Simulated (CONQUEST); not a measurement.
Run report: BaTiO$_{3}$, single-point calculation

System: BaTiO$_{3}$ (P4mm, 5 atoms in the cell).
Method: Kohn-Sham DFT of a periodic cell, PBE, PseudoDojo NC PBE, no spin polarisation (CONQUEST 1.3).

The structure derives from an entry of the Crystallography Open Database.

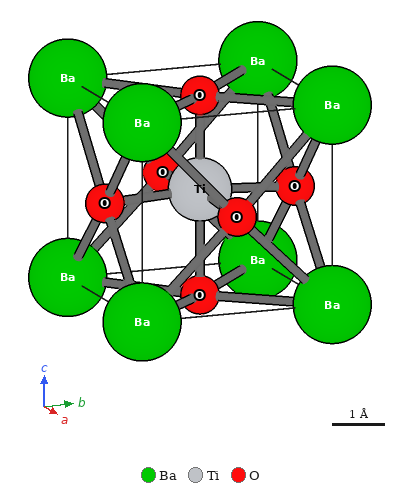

Figure 1. The input geometry (ball-and-stick view of the cell of the calculation, seen slightly off an axis).

Input file
```
IO.Title BaTiO3
IO.Coordinates coords.dat
IO.FractionalAtomicCoords T
IO.Iprint 2
IO.Iprint_init 1
General.NumberOfSpecies 3
General.PseudopotentialType hamann
AtomMove.TypeOfRun static
AtomMove.FullStress T
Grid.GridCutoff 150
DM.SolutionMethod diagon
Diag.MPMesh T
Diag.GammaCentred T
Diag.MPMeshX 7
Diag.MPMeshY 7
Diag.MPMeshZ 7
Diag.kT 0.00183747
minE.SCTolerance 1e-6
SC.MaxIters 100
IO.AtomChargeOutput T
%block ChemicalSpeciesLabel
1 137.330 Ba
2 47.880 Ti
3 16.000 O
%endblock
```

Hardware: 1 thread of Intel Xeon (Granite Rapids), 192 GiB of memory available, shared host.

Launched with:
```bash
Conquest
```

What the program printed
```
Simulation cell dimensions:     7.5585 a0 x     7.5585 a0 x     7.5929 a0

      Atomic coordinates (a0)
         Atom         X         Y         Z  Species
            1    0.0000    0.0000    0.0000        1
            2    3.7793    3.7793    3.8724        2
            3    3.7793    0.0000    3.6674        3
            4    0.0000    3.7793    3.6674        3
            5    3.7793    3.7793    7.4487        3

WARNING: matrix size is a prime number      53

WARNING: prime: set block_size_c = block_size_r = 1

         Monkhorst-Pack mesh:   7 x   7 x   7 gamma-centred
        This calculation includes non-local pseudopotentials,
         with a maximum core radius of     10.78210748

    Job title: BaTiO3
    Job to be run: static calculation

    Ground state search:
      Support functions represented with PAO basis
      1:1 PAO to SF mapping
      Non-spin-polarised electrons
      Solving for the K matrix using diagonalisation
      Using Fermi-Dirac smearing

    Integration grid size:     48 x   48 x   48

    Integration grid spacing:  0.157 a0 x 0.157 a0 x 0.158 a0

    Number of species:  3
    --------------------------------------------------------
    |   #  mass (au)  Charge (e)  SF Rad (a0)  NSF  Label  |
    --------------------------------------------------------
    |   1    137.330      10.000       11.073   13  Ba     |
    |   2     47.880      12.000        8.542   13  Ti     |
    |   3     16.000       6.000        5.220    9  O      |
    --------------------------------------------------------
          SCF tolerance:                 0.00000100
          SCF iterations:               100

    The functional used will be GGA PBE96

           radial cut-off to be used is taken to be max PAO cut-off radius for this species:   10.782107

           greatest ang. mom. for making density from PAOs:  2

           radial cut-off to be used is taken to be max PAO cut-off radius for this species:    8.226919

           greatest ang. mom. for making density from PAOs:  2

           radial cut-off to be used is taken to be max PAO cut-off radius for this species:    4.914330

           greatest ang. mom. for making density from PAOs:  2
    Minimum blocs/proc is     1728. Maximum blocs/proc is     1728
    set_atom_dens: In set_atomic_density, electrons :      40.000000000000
 matrix_size & matrix_size_padH =           53          53

    Screened ion int: energy:    -102.932397677639 Ha

    new_SC_potl: Starting.  Tolerance:  0.10000E-05

    PulayMixSC: Starting Pulay mixing, A_up =  0.500 A_dn =  0.500
    PulayMixSC: Spin non-polarised calculation.
          Harris-Foulkes Energy            :      -137.540937650135817 Ha
          (TS=0 as O(N) or entropic contribution is negligible)
          DFT Total Energy                 :      -136.773673154555354 Ha
          Total number of electrons        :        39.999999999999950
    PulayMixSC: Pulay iteration     1 residual:              0.10120E-01
          Harris-Foulkes Energy            :      -137.607250926229653 Ha
          GroundState Energy (E-(1/2)TS)   :      -137.607887632147111 Ha
          Free Energy (E-TS)               :      -137.608524338064569 Ha
          DFT Total Energy                 :      -134.549890660135020 Ha
          Total number of electrons        :        39.999999055386354
    PulayMixSC: Pulay iteration     2 residual:              0.18616E-01
          Harris-Foulkes Energy            :      -137.362962109171747 Ha
          (TS=0 as O(N) or entropic contribution is negligible)
          DFT Total Energy                 :      -137.169105583561787 Ha
          Total number of electrons        :        39.999996358992547
    PulayMixSC: Pulay iteration     3 residual:              0.44968E-02
          Harris-Foulkes Energy            :      -137.322645902410642 Ha
          (TS=0 as O(N) or entropic contribution is negligible)
          DFT Total Energy                 :      -137.270521278399087 Ha
          Total number of electrons        :        39.999991376323152
    PulayMixSC: Pulay iteration     4 residual:              0.23430E-02
          Harris-Foulkes Energy            :      -137.311455434227668 Ha
          (TS=0 as O(N) or entropic contribution is negligible)
          DFT Total Energy                 :      -137.304745671142314 Ha
          Total number of electrons        :        39.999988037421765
    PulayMixSC: Pulay iteration     5 residual:              0.91839E-03
          Harris-Foulkes Energy            :      -137.310175916751007 Ha
          (TS=0 as O(N) or entropic contribution is negligible)
          DFT Total Energy                 :      -137.309343762934390 Ha
          Total number of electrons        :        39.999985593846866
    PulayMixSC: Pulay iteration     6 residual:              0.31421E-03
          Harris-Foulkes Energy            :      -137.310020974578862 Ha
          (TS=0 as O(N) or entropic contribution is negligible)
          DFT Total Energy                 :      -137.309944635688254 Ha
          Total number of electrons        :        39.999985986261258
    PulayMixSC: Pulay iteration     7 residual:              0.10114E-03
          Harris-Foulkes Energy            :      -137.310005392220120 Ha
          (TS=0 as O(N) or entropic contribution is negligible)
          DFT Total Energy                 :      -137.310005291857522 Ha
          Total number of electrons        :        39.999985813839444
    PulayMixSC: Pulay iteration     8 residual:              0.96349E-05
          Harris-Foulkes Energy            :      -137.310005433496372 Ha
          (TS=0 as O(N) or entropic contribution is negligible)
          DFT Total Energy                 :      -137.310005019687367 Ha
          Total number of electrons        :        39.999985761756449
    PulayMixSC: Pulay iteration     9 residual:              0.67199E-05
          Harris-Foulkes Energy            :      -137.310005351049966 Ha
          (TS=0 as O(N) or entropic contribution is negligible)
          DFT Total Energy                 :      -137.310005350746678 Ha
          Total number of electrons        :        39.999985757818187
    PulayMixSC: Pulay iteration    10 residual:              0.42278E-06
    PulayMixSC: Reached SCF tolerance of  0.42278E-06 after     10 iterations
      | Number of electrons      =        39.999986
      |* band energy as 2Tr[K.H] =       -34.661937009907092 Ha
      |  screened ion-ion energy =      -102.932397677638903 Ha
      |  Ha correction           =        -0.816476955497547 Ha
      |  XC correction           =         1.100800839586867 Ha
      |* Harris-Foulkes energy   =      -137.310005351049966 Ha
      |* DFT total energy        =      -137.310005350746678 Ha
      |  estimated accuracy      =        -0.000000000303288 Ha

    force: Forces on atoms (Ha/a0)
    force:  Atom   X              Y              Z
    force:     1  -0.0000000000   0.0000000000  -0.0018555164
    force:     2  -0.0000000000   0.0000000000   0.0034546094
    force:     3  -0.0000000000  -0.0000000000   0.0006253545
    force:     4  -0.0000000000   0.0000000000   0.0006253545
    force:     5   0.0000000000   0.0000000000  -0.0038069609

    force: Maximum force :        0.00380696(Ha/a0) on atom         5 in z direction
    force: Force Residual:        0.00247598 Ha/a0
    force: Total stress:         -6.14544748     0.00000000     0.00000000 GPa
                             0.00000000    -6.14544748     0.00000000
                             0.00000000     0.00000000    -7.07917140
    force: Average pressure:      6.45668879 GPa

    force: Finished force
    get_E_and_F: Change in energy during last step of electronic optimisation:  0.82446E-07

    BIBLIOGRAPHY: Please consider citing the following references in the conquest.bib file

    CONQUEST:         Bowler2002pt, Miyazaki2004, Nakata2020
    Basis:            Bowler2019
    DM:               Bowler:2006xr
    Pseudopotentials: Hamann2013, Bowler2019
    XC functional:    Perdew1996

    Warnings written to file Conquest_warnings; please check
```

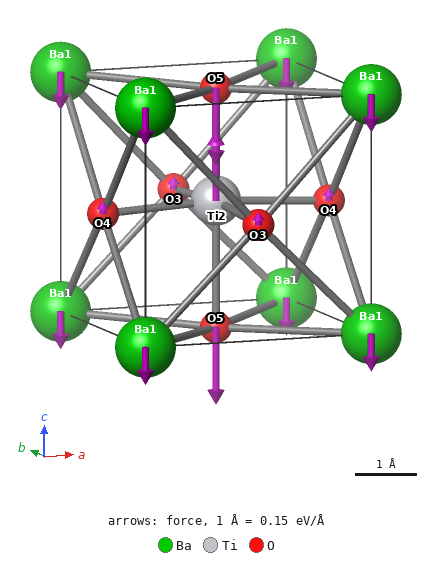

Figure 2. Forces on the atoms as pink arrows (ball-and-stick view of the cell of the calculation, seen slightly off an axis; atoms are numbered from 1 in the order of the input). The largest act on O5 (0.20 eV/Å); Ti2 (0.18 eV/Å); Ba1 (0.10 eV/Å). The geometry is not a stationary point of this energy.

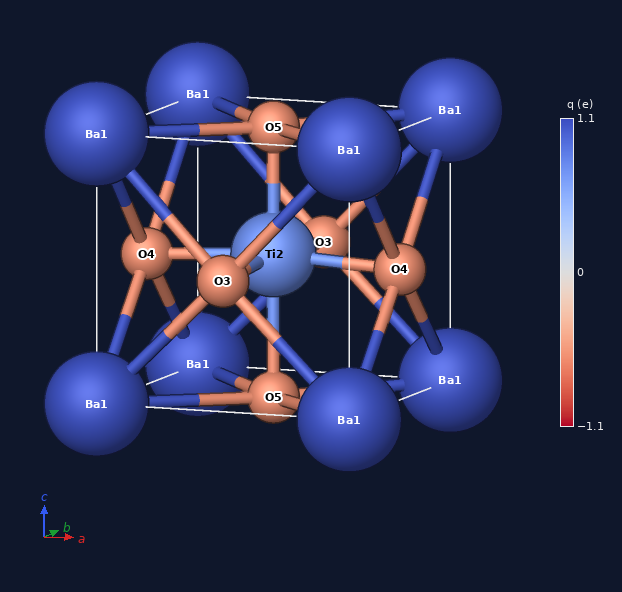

Figure 3. Mulliken charges, as the colour of each atom (ball-and-stick view of the cell of the calculation, seen slightly off an axis; atoms are numbered from 1 in the order of the input). By element: Ba +1.05, Ti +0.72 and O −0.59 e.

Results in brief

| quantity | value |
| --- | --- |
| outcome | converged |
| space group (tolerance 0.01 Å) | P4mm (99) |
| electrons treated | 40 |
| free energy | −3736.3956 eV |
| Fermi energy | −8.919 eV |
| gap on the k-point mesh | 1.54 eV |
| pressure | 6.46 GPa |
| largest force (length of the vector) | 0.196 eV/Å |
| wall time | 3.4 min |
| peak memory | 1.2 GiB |

Remarks

Further notes kept with the run: readDiagInfo: matrix size is a prime number 53; readDiagInfo: prime: set block_size_c = block_size_r = 1. Points of doubt noted for this run: small atomic basis. The cell is under a pressure of 6.5 GPa at this level, so it is not at its equilibrium volume.
